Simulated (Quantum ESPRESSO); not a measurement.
Run report: AlCu, single-point calculation (part 2 of 2)

AlCu (Pm-3m, 2 atoms in the cell); Kohn-Sham DFT of a periodic cell, LDA, GBRV 1.5 LDA, no spin polarisation (Quantum ESPRESSO 7.5); cutoff 761.92 eV, 9×9×9 k-mesh, fermi-dirac of 0.05 eV. The structure derives from a Materials Project entry.

The program's output, continued
```
  -100.7032 -58.5293 -58.5293 -58.5293   0.9183   7.5250   7.5250   8.5455
     8.5455   8.5455  16.1745  16.1745  16.1745  18.8786  18.8786  22.0003
    30.6735  30.6735

          k = 0.0000 0.0000 0.1111 (  1301 PWs)   bands (ev):

  -100.7031 -58.5303 -58.5293 -58.5293   1.1269   7.5322   7.5545   8.4883
     8.4883   8.5516  14.3152  16.4267  16.4267  18.9496  20.2188  23.0035
    28.6110  28.6110

          k = 0.0000 0.0000 0.2222 (  1289 PWs)   bands (ev):

  -100.7030 -58.5327 -58.5291 -58.5291   1.7471   7.4706   7.6301   8.3505
     8.3505   8.5672  11.8345  17.1509  17.1509  19.1538  21.2256  25.9535
    26.0052  26.0052

          k = 0.0000 0.0000 0.3333 (  1310 PWs)   bands (ev):

  -100.7029 -58.5354 -58.5289 -58.5289   2.7584   6.9791   7.7178   8.2048
     8.2048   8.5848  10.0183  18.2789  18.2789  19.4467  22.1336  23.6392
    23.6392  26.6597

          k = 0.0000 0.0000 0.4444 (  1266 PWs)   bands (ev):

  -100.7028 -58.5372 -58.5288 -58.5288   4.1131   5.6738   7.7761   8.1152
     8.1152   8.5964   9.3340  19.6933  19.7434  19.7434  21.5681  21.5681
    23.2881  24.8715

          k = 0.0000 0.1111 0.1111 (  1297 PWs)   bands (ev):

  -100.7031 -58.5302 -58.5302 -58.5292   1.3345   7.5615   7.5689   8.4241
     8.4832   8.5080  14.3219  14.7724  16.6753  19.6259  21.3792  23.6061
    26.6216  28.4656

          k = 0.0000 0.1111 0.2222 (  1292 PWs)   bands (ev):

  -100.7030 -58.5326 -58.5300 -58.5290   1.9507   7.5165   7.6463   8.2799
     8.3583   8.5161  12.0171  15.2205  17.3904  19.9640  22.6791  24.0996
    26.1312  26.1409

          k = 0.0000 0.1111 0.3333 (  1283 PWs)   bands (ev):

  -100.7028 -58.5353 -58.5298 -58.5288   2.9540   7.0519   7.7423   8.1732
     8.2162   8.5357  10.1383  16.2096  18.5065  20.1096  22.0844  23.6201
    23.7987  26.7720

          k = 0.0000 0.1111 0.4444 (  1270 PWs)   bands (ev):

  -100.7027 -58.5371 -58.5297 -58.5287   4.2912   5.8163   7.8115   8.1238
     8.1282   8.5488   9.3500  17.4819  19.1368  19.9637  21.5676  21.7414
    24.5389  25.5030

          k = 0.0000 0.2222 0.2222 (  1283 PWs)   bands (ev):

  -100.7028 -58.5325 -58.5324 -58.5288   2.5538   7.5577   7.6908   8.1438
     8.3586   8.4120  12.1470  13.1510  18.0801  20.0943  21.9162  25.4220
    26.1110  26.9279

          k = 0.0000 0.2222 0.3333 (  1290 PWs)   bands (ev):

  -100.7027 -58.5351 -58.5322 -58.5286   3.5278   7.1949   7.8142   8.1223
     8.2444   8.4164  10.4577  13.7458  18.5957  19.1569  21.7111  24.2450
    26.1518  27.3604

          k = 0.0000 0.2222 0.4444 (  1284 PWs)   bands (ev):

  -100.7026 -58.5369 -58.5321 -58.5285   4.7926   6.2134   7.9114   8.1615
     8.1718   8.4320   9.3987  15.0222  16.6833  20.5553  22.2711  22.2952
    25.2266  27.7226

          k = 0.0000 0.3333 0.3333 (  1276 PWs)   bands (ev):

  -100.7026 -58.5349 -58.5349 -58.5284   4.4284   7.1702   7.9647   8.1331
     8.2631   8.3012  10.4674  12.2805  16.3829  20.1511  22.4038  24.5119
    25.9771  26.3999

          k = 0.0000 0.3333 0.4444 (  1283 PWs)   bands (ev):

  -100.7025 -58.5367 -58.5348 -58.5283   5.4724   6.7721   8.0848   8.1996
     8.2985   8.3054   9.4617  12.9319  14.4478  21.3397  23.2708  23.2885
    25.4837  26.4123

          k = 0.0000 0.4444 0.4444 (  1288 PWs)   bands (ev):

  -100.7024 -58.5365 -58.5365 -58.5282   5.9726   7.2915   8.2225   8.2282
     8.4506   8.4558   9.2754  11.8479  12.7954  22.0449  24.4684  24.4735
    25.3815  25.5433

          k = 0.1111 0.1111 0.1111 (  1295 PWs)   bands (ev):

  -100.7030 -58.5302 -58.5301 -58.5301   1.5407   7.5903   7.5903   8.4099
     8.4443   8.4443  14.5446  14.5446  15.2567  21.4648  21.4648  24.1058
    26.7313  26.8346

          k = 0.1111 0.1111 0.2222 (  1287 PWs)   bands (ev):

  -100.7029 -58.5325 -58.5300 -58.5300   2.1529   7.5632   7.6658   8.2888
     8.2912   8.4582  12.2074  15.1791  15.7263  21.5912  23.1391  24.3307
    24.3516  26.2111

          k = 0.1111 0.1111 0.3333 (  1284 PWs)   bands (ev):

  -100.7028 -58.5353 -58.5298 -58.5298   3.1474   7.1256   7.7606   8.1233
     8.2487   8.4813  10.2744  16.1559  16.7367  20.8732  21.8817  23.3120
    24.3496  27.3898

          k = 0.1111 0.1111 0.4444 (  1284 PWs)   bands (ev):

  -100.7027 -58.5370 -58.5296 -58.5296   4.4650   5.9570   7.8441   7.9994
     8.2834   8.4966   9.3771  17.3553  18.1133  19.3143  19.8451  23.5551
    25.4161  26.9638

          k = 0.1111 0.2222 0.2222 (  1289 PWs)   bands (ev):

  -100.7028 -58.5324 -58.5323 -58.5298   2.7510   7.6199   7.7004   8.1609
     8.2945   8.3471  12.3878  13.2848  16.1147  21.0819  23.2973  24.2818
    24.5315  25.8981

          k = 0.1111 0.2222 0.3333 (  1289 PWs)   bands (ev):

  -100.7027 -58.5351 -58.5321 -58.5296   3.7138   7.2749   7.7921   8.0832
     8.2883   8.3618  10.6427  13.9148  17.0715  18.9264  22.1179  23.9957
    25.1754  27.0655

          k = 0.1111 0.2222 0.4444 (  1287 PWs)   bands (ev):

  -100.7026 -58.5368 -58.5320 -58.5294   4.9507   6.3486   7.8618   7.9881
     8.3771   8.4679   9.4644  15.1988  16.8692  18.4376  20.1934  24.5934
    26.0218  27.3225

          k = 0.1111 0.3333 0.3333 (  1286 PWs)   bands (ev):

  -100.7025 -58.5349 -58.5348 -58.5294   4.5971   7.2611   7.8255   8.0820
     8.3287   8.3557  10.7386  12.3891  16.5689  18.0630  22.9488  23.0529
    24.6957  28.7077

          k = 0.1111 0.3333 0.4444 (  1280 PWs)   bands (ev):

  -100.7024 -58.5366 -58.5347 -58.5292   5.5997   6.8927   7.8308   8.0439
     8.3716   8.6694   9.6269  13.0817  14.6191  19.2537  21.1604  23.8112
    25.6821  27.0698

          k = 0.1111 0.4444 0.4444 (  1287 PWs)   bands (ev):

  -100.7023 -58.5365 -58.5365 -58.5291   6.0714   7.3926   7.8302   7.9312
     8.7229   8.9153   9.5874  11.9411  12.9096  20.2878  22.2371  22.3359
    24.9330  27.1351

          k = 0.2222 0.2222 0.2222 (  1283 PWs)   bands (ev):

  -100.7027 -58.5322 -58.5321 -58.5321   3.3316   7.7120   7.7120   8.1706
     8.2164   8.2164  13.0649  13.0649  14.2801  21.6402  21.6402  22.2146
    26.2495  26.2495

          k = 0.2222 0.2222 0.3333 (  1275 PWs)   bands (ev):

  -100.7025 -58.5349 -58.5320 -58.5319   4.2538   7.4414   7.6904   8.1284
     8.2268   8.3703  11.1435  14.1069  14.8932  19.2618  19.7444  22.6968
    26.8979  27.4235

          k = 0.2222 0.2222 0.4444 (  1286 PWs)   bands (ev):

  -100.7024 -58.5366 -58.5318 -58.5318   5.3830   6.7115   7.6527   8.1054
     8.2676   8.7661   9.6859  15.4679  16.1054  17.2341  17.7763  23.5590
    26.5113  27.5326

          k = 0.2222 0.3333 0.3333 (  1285 PWs)   bands (ev):

  -100.7024 -58.5347 -58.5346 -58.5317   5.0738   7.4244   7.5855   8.1182
     8.4216   8.4382  11.4749  12.6966  15.4767  17.1306  20.2832  20.5451
    25.7971  28.3428

          k = 0.2222 0.3333 0.4444 (  1287 PWs)   bands (ev):

  -100.7023 -58.5364 -58.5345 -58.5316   5.9372   7.1303   7.5042   8.1146
     8.4626   9.0368  10.1302  13.5272  15.1180  16.7005  18.4786  21.4382
    24.1409  29.1264

          k = 0.2222 0.4444 0.4444 (  1290 PWs)   bands (ev):

  -100.7022 -58.5363 -58.5363 -58.5315   6.3331   7.3453   7.4338   8.0699
     8.8264   9.5891  10.4407  12.2326  13.2785  17.8418  19.5684  19.7063
    22.2206  30.1451

          k = 0.3333 0.3333 0.3333 (  1277 PWs)   bands (ev):

  -100.7023 -58.5345 -58.5344 -58.5344   5.7466   7.3865   7.3865   8.4665
     8.4665   8.6356  12.5724  12.5724  13.9247  17.8654  17.8654  18.4778
    23.5269  31.3872

          k = 0.3333 0.3333 0.4444 (  1287 PWs)   bands (ev):

  -100.7022 -58.5362 -58.5343 -58.5343   6.3523   7.1979   7.2783   8.4900
     8.5719   9.4938  10.9260  13.9728  14.6107  15.8116  16.4354  19.2157
    21.6658  32.0075

          k = 0.3333 0.4444 0.4444 (  1304 PWs)   bands (ev):

  -100.7021 -58.5360 -58.5360 -58.5341   6.6539   7.1484   7.1653   8.5500
     8.8580  10.4549  11.6102  12.7362  13.8976  15.7098  17.1626  17.4936
    19.6850  33.3179

          k = 0.4444 0.4444 0.4444 (  1304 PWs)   bands (ev):

  -100.7020 -58.5359 -58.5359 -58.5359   6.8825   7.0310   7.0310   8.8702
     8.8702  11.6420  12.9628  12.9628  13.8875  15.1951  15.1951  15.9442
    17.7344  35.8991

     the Fermi energy is    12.3299 ev

!    total energy              =    -410.21392165 Ry
     estimated scf accuracy    <          1.3E-10 Ry
     smearing contrib. (-TS)   =      -0.00052187 Ry
     internal energy E=F+TS    =    -410.21339978 Ry

     The total energy is F=E-TS. E is the sum of the following terms:
     one-electron contribution =    -352.25397638 Ry
     hartree contribution      =     185.99063408 Ry
     xc contribution           =     -42.48009591 Ry
     ewald contribution        =    -201.46996157 Ry

     convergence has been achieved in  23 iterations

     Computing stress (Cartesian axis) and pressure

          total   stress  (Ry/bohr**3)                   (kbar)     P=      -85.13
  -0.00057870   0.00000000   0.00000000          -85.13        0.00        0.00
   0.00000000  -0.00057870   0.00000000            0.00      -85.13        0.00
   0.00000000   0.00000000  -0.00057870            0.00        0.00      -85.13

=------------------------------------------------------------------------------=
   JOB DONE.
=------------------------------------------------------------------------------=
```

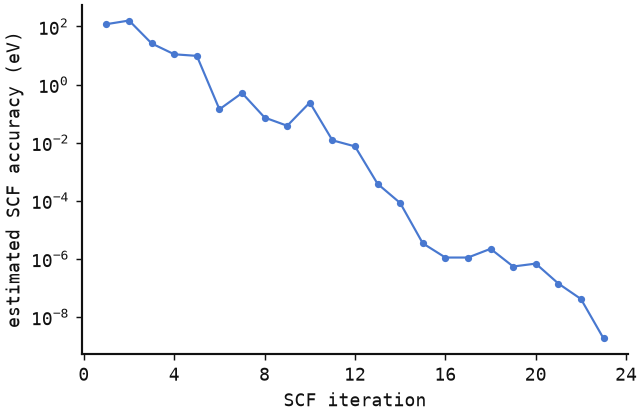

Fig. 1: Convergence of the self-consistent field: estimated SCF accuracy against the iteration. The field takes 23 iterations in all.

The run was set up as follows.

Input
```
&CONTROL
  calculation = 'scf'
  prefix = 'pwscf'
  outdir = './tmp'
  pseudo_dir = './pseudo'
  tstress = .true.
  disk_io = 'nowf'
/
&SYSTEM
  ibrav = 0
  nat = 2
  ntyp = 2
  ecutwfc = 56
  ecutrho = 448
  nbnd = 18
  occupations = 'smearing'
  smearing = 'fd'
  degauss = 0.00367493
/
&ELECTRONS
  conv_thr = 4d-10
  electron_maxstep = 120
  mixing_beta = 0.5
/
ATOMIC_SPECIES
Cu    63.5460 cu_lda_v1.2.uspp.F.UPF
Al    26.9815 al_lda_v1.uspp.F.UPF
CELL_PARAMETERS angstrom
   2.9975090000    0.0000000000    0.0000000000
   0.0000000000    2.9975090000    0.0000000000
   0.0000000000    0.0000000000    2.9975090000
ATOMIC_POSITIONS crystal
Cu     0.5000000000    0.5000000000    0.5000000000
Al     0.0000000000    0.0000000000    0.0000000000
K_POINTS automatic
9 9 9 0 0 0
```

Launch command:
```bash
OMP_NUM_THREADS=1 mpirun -n 2 pw.x -nk 2 -in pw.in > pw.out
```

Summary

- outcome: converged
- space group (tolerance 0.01 Å): Pm-3m (221)
- electrons treated: 22
- free energy: −5581.2447 eV
- gap on the k-point mesh: none (metallic)
- pressure: −8.51 GPa
- hardware: 2 threads of Intel Xeon @ 2.50GHz (Skylake/Cascade Lake), 16 GiB of memory available, shared host
- wall time: 17 s (CPU time 34 s)
- peak memory: 0.24 GiB

Remarks

The cell is under a tension of 8.5 GPa at this level, so it is not at its volume of zero pressure.
